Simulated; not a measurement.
The coordinates of a crystal:

```
Ti Rh
1.0
     3.35000    0.00000    0.00000
     0.00000    4.22567    0.00000
     0.00000    0.00000    4.22567
Ti Rh
2 2
Direct
  0.00000 0.50000 0.50000
  0.00000 0.00000 0.00000
  0.50000 0.50000 0.02840
  0.50000 0.00000 0.52840
```

Q: Summarise the structure in words.

A: The formula is TiRh. Space group Amm2 (No. 38), lattice base-centred orthorhombic. Atoms per cell: 4 (2 Ti, 2 Rh). Ti is coordinated by eight Rh in a distorted cubic arrangement at 2.60 to 2.79 Å. Rh is coordinated by eight Ti in a distorted cubic arrangement at 2.60 to 2.79 Å. Some metal-metal contacts may not be counted. The bonds build a three-dimensional framework.

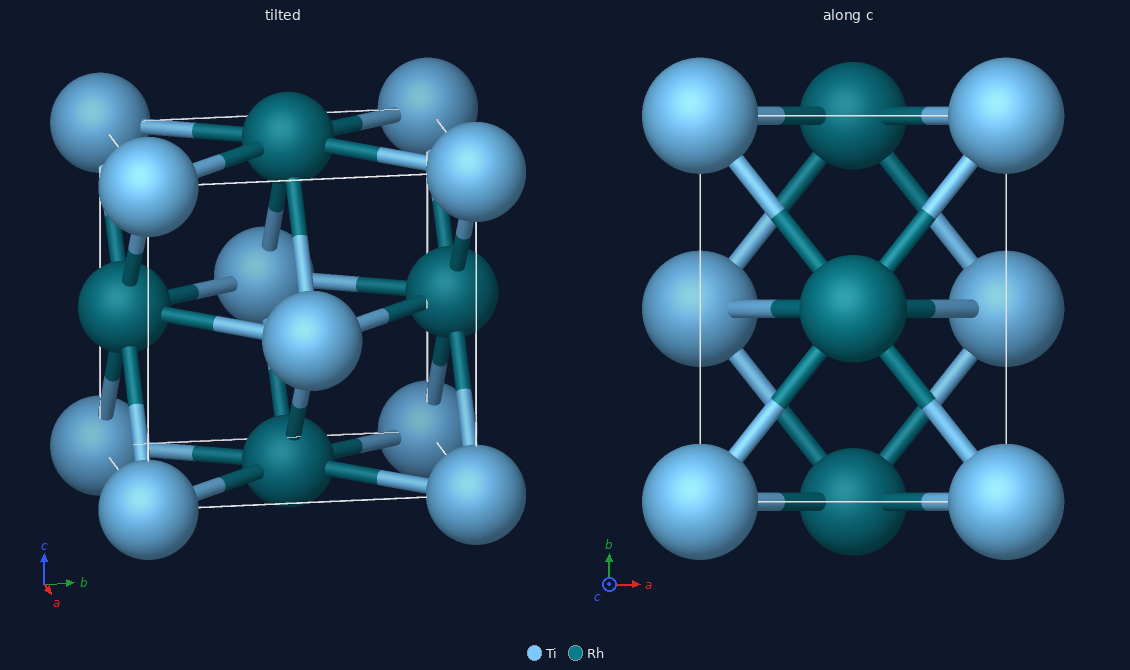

View slightly off an axis and along the c axis, drawn as a ball-and-stick model. The parallelepiped is the conventional unit cell.

It goes back to a structure as deposited in the Crystallography Open Database. The cell was then strained or its atoms displaced on purpose. It was the input of a calculation with the program.

Run time: the run behind this (2 atoms in its input) took 45 s (wall time) on one thread (processor not recorded). The program was a development build.
